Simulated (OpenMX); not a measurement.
## A series of single points on Hf

System: Hf (P6₃/mmc, 2 atoms in the cell).
Method: Kohn-Sham DFT of a periodic cell, PBE, OpenMX 2013 PBE set, no spin polarisation (OpenMX 3.8.5).

The 7 runs differ only in the geometry, by an even scaling of the cell at fixed fractional positions. The structure derives from an entry of the Crystallography Open Database.

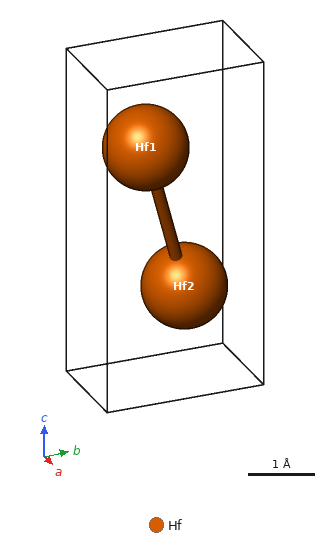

Figure 1. The structure of run 4 (ball-and-stick view of the cell of the calculation, seen slightly off an axis; atoms are numbered from 1 in the order of the input). An atom can appear more than once, as a periodic image.

**Input of run 4**
```
System.CurrrentDirectory             ./
System.Name                          Hf
DATA.PATH                            ./DFT_DATA13
level.of.stdout                      1
level.of.fileout                     0
Species.Number                       1
<Definition.of.Atomic.Species
  Hf  Hf7.0-s3p2d2f1         Hf_PBE13
Definition.of.Atomic.Species>

Atoms.Number                         2
Atoms.SpeciesAndCoordinates.Unit     FRAC
<Atoms.SpeciesAndCoordinates
    1  Hf    0.6666666667    0.3333333333    0.7500000000   6.000  6.000
    2  Hf    0.3333333333    0.6666666667    0.2500000000   6.000  6.000
Atoms.SpeciesAndCoordinates>

Atoms.UnitVectors.Unit               Ang
<Atoms.UnitVectors
     3.1967000000    0.0000000000    0.0000000000
    -1.5983500000    2.7684234083    0.0000000000
     0.0000000000    0.0000000000    5.0578000000
Atoms.UnitVectors>

scf.XcType                           GGA-PBE
scf.SpinPolarization                 off
scf.ElectronicTemperature            580.226
scf.energycutoff                     400.0
scf.maxIter                          100
scf.EigenvalueSolver                 band
scf.Kgrid                            11 11 5
scf.Mixing.Type                      rmm-diisk
scf.Init.Mixing.Weight               0.05
scf.Min.Mixing.Weight                0.001
scf.Max.Mixing.Weight                0.3
scf.Mixing.History                   25
scf.Mixing.StartPulay                8
scf.criterion                        1.0e-8
scf.stress.tensor                    on
MD.Type                              nomd
```

Command:
```bash
openmx Hf.dat -nt 1 > Hf.std
```

Lattice vectors (Å) and fractional positions of run 4:
```
   3.196700    0.000000    0.000000
  -1.598350    2.768423    0.000000
   0.000000    0.000000    5.057800
Hf  0.666667  0.333333  0.750000
Hf  0.333333  0.666667  0.250000
```

Run 5 has the same physical settings and fractional positions; its lattice vectors (Å) are:
```
   3.217871    0.000000    0.000000
  -1.608935    2.786758    0.000000
   0.000000    0.000000    5.091296
```

**Results, with one run withheld**

```csv
run,volume per atom (Å³),"free energy per atom, from the lowest run given (meV)"
1,21.037,32.77
2,21.485,14.65
3,21.933,3.91
4,22.380,0.00
5,22.828,?
6,23.276,10.51
7,23.723,23.91
```

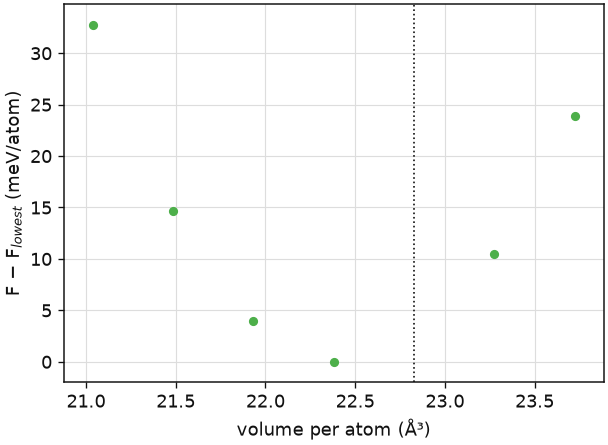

Figure 2. Free energy per atom of the runs given; the dotted line marks run 5.

What should run 5 give?

A cubic polynomial in V^(−2/3) (the Birch–Murnaghan form), fitted to the 6 runs given, misses them by at most 0.01 meV per atom. With x = V^(−2/3) − 0.12632 Å⁻², it reads F = 0.35217 + 1298.2 x + 1.1021e+06 x² − 3.7328e+06 x³ (meV per atom). At run 5 it gives 2.37 meV per atom, and the run itself gives 2.43. The fit has its minimum at 22.430 Å³ per atom, where V d²F/dV² gives 111 GPa. Cell shape and fractional positions are held, so this is the stiffness under even scaling; the relaxed bulk modulus wasn't computed.

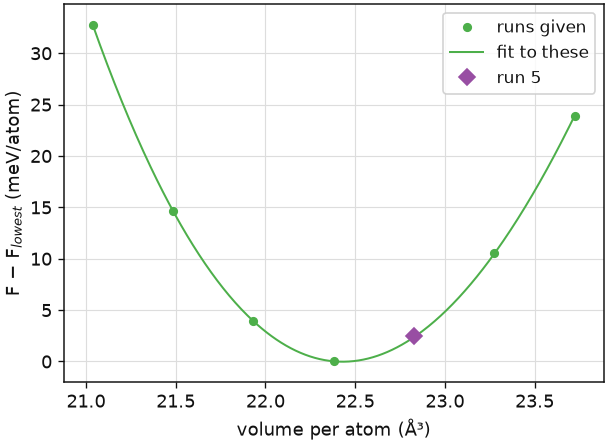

Figure 3. The fit and the withheld run.

**Some lines of the output (run 5)**
```
[...]
  Cell_Volume =    308.100728338797 (Bohr^3)
        Total energy (Hartree) at MD = 1
   kloop=0
   kloop=1
   kloop=302
```

Notes: Spin–orbit coupling is left out, which matters for Hf. With a small basis of atomic orbitals these values can differ much from converged plane-wave results.

Time and hardware: 7 timed runs behind this (PBE single point; inputs of 2 atoms) took 82 s to 2.9 min of wall time each (median 88 s), on one thread of Arm Neoverse V2 or Intel Xeon 6975P-C (Granite Rapids). The hosts were shared, so the times are rough.
